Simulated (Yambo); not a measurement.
System: rocksalt MgTe, space group Fm-3m, 2 atoms in the primitive cell, cell squeezed; cubic a = 5.697 Å. Starting point: PBEsol, PseudoDojo 0.4.1 SR PBEsol standard, no spin polarisation, no spin-orbit coupling, 4×4×4 k mesh, 1143 eV cutoff, fixed occupations (Yambo 5.3.0). Many-body step: G0W0 with frequency dependence of W plasmon pole, bands in the response 113, bands in the self-energy 113, cutoff of the response matrix 6 Ry and cutoff of exchange and Vxc 84 Ry.

In PBEsol the smallest gap over these k points is 0.49 eV, with direct gaps of 2.68 eV at X and 2.99 eV at Γ.

Q: What does G0W0 give?

A: Over the k points that were corrected, the smallest gap goes from 0.49 eV in PBEsol (Γ to X) to 1.74 eV in G0W0 (Γ to X), a change of +1.25 eV (+255 %). Counted from the valence top, the lowest empty level moves by +1.25 eV at X and +1.32 eV at Γ: a spread of 0.07 eV on a mean of 1.28 eV, so one scissor shift describes this level well. Only two empty levels a point were corrected, so a higher one could drop under them. The quasiparticle weight (renormalisation factor) lies between 0.79 and 0.81 for the top filled and first empty levels.

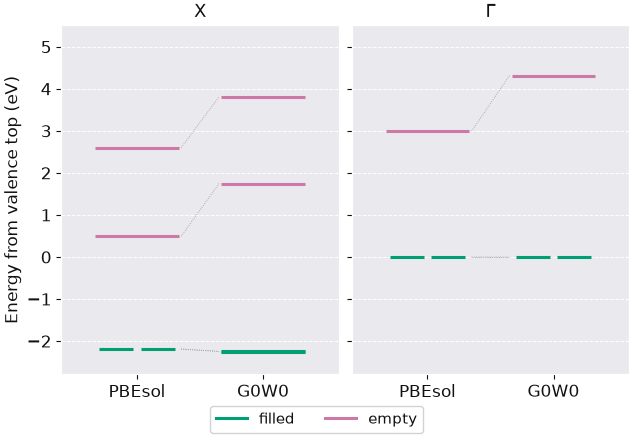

Levels at X and Γ in PBEsol and in G0W0, each set counted from its own valence top. Only the states that were corrected are drawn, so degenerate partners can be missing.

```csv
k point,PBEsol direct gap (eV),G0W0 direct gap (eV)
X,2.68,3.99
Γ,2.99,4.31
```

The k mesh is coarse (spacing up to 0.48 Å⁻¹), so the values aren't converged. The potentials hold a filled d shell without the s and p states of that shell, which can shift GW gaps by tenths of an eV, either way. Spin-orbit coupling is left out, which matters for Te. The usual form of MgTe is wurtzite or NiAs-type. Bands, cutoffs and mesh are finite, so these values aren't at the basis limit.

Time and hardware: the Yambo run behind this (2 atoms in its input) took 3.1 min on one thread of Arm Neoverse V1. The host was shared with other jobs, which can slow a run. The ground-state run before it isn't counted.
